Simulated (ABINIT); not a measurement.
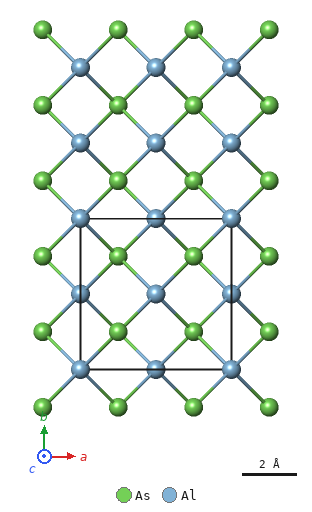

Solid AlAs (set up in F-43m), before the relaxation. A ball-and-stick model of the conventional cell (4 times the calculation's cell), repeated 1 × 2 × 1 with one cell outlined, seen along the c axis. Lengths and directions refer to the drawn axes.

The run lets cell and atoms move.

The calculation used Kohn-Sham DFT of a periodic cell, LDA, JTH PAW LDA v2.0 in ABINIT 10.8.3.

The input:
```
# Pseudopotentials
pp_dirpath "./"
pseudos "As.LDA_PW-JTH.xml, Al.LDA_PW-JTH.xml"

# Structure
acell 4.0027900669 4.0027900669 4.0027900669 Angstrom
rprim
     0.0000000000     0.7071067812     0.7071067812
     0.7071067812     0.0000000000     0.7071067812
     0.7071067812     0.7071067812     0.0000000000
ntypat 2
znucl 33 13
natom 2
typat 1 2
chkprim 0
chksymtnons 0
tolsym 1.0e-6
xred
            3/4            3/4            3/4
            0.0            0.0            0.0

# Plane-wave basis
ecut 15.0
pawecutdg 30.0
ecutsm 0.5

# k points
kptopt 1
ngkpt 6 6 6
nshiftk 1
shiftk 0.0 0.0 0.0

# Exchange and correlation
ixc 7

# Bands and occupations
nband 13
occopt 3
tsmear 0.05 eV

# SCF cycle
nstep 80
tolvrs 1.0e-12

# Output
iomode 3
prteig 0
prtebands 0
prtwf 0
prtden 0

# Relaxation
ionmov 22
optcell 2
ntime 50
tolmxf 2.0e-5
dilatmx 1.08
```

Run as
```bash
abinit run.abi > log 2>&1
```

**What does the optimiser find from here?**

The energy falls by 3.2 meV per cell of the calculation in 3 geometry steps. All forces vanish by symmetry, so only the cell relaxes. Pressure: −1.28 GPa at the start and 0.00 GPa at the end. The atoms keep their places relative to the cell (all moves are under 0.005 Å). Cell: a = b = c 5.661 → 5.628 Å (−0.6 %). Volume −1.7 %. Among the contacts that change: Al–As 2.451 → 2.437 Å. The space group stays F-43m (No. 216). Cost: 24 s on 1 thread of Intel(R) Xeon(R) Platinum 8488C (Sapphire Rapids) (shared host), peak memory 0.09 GiB.
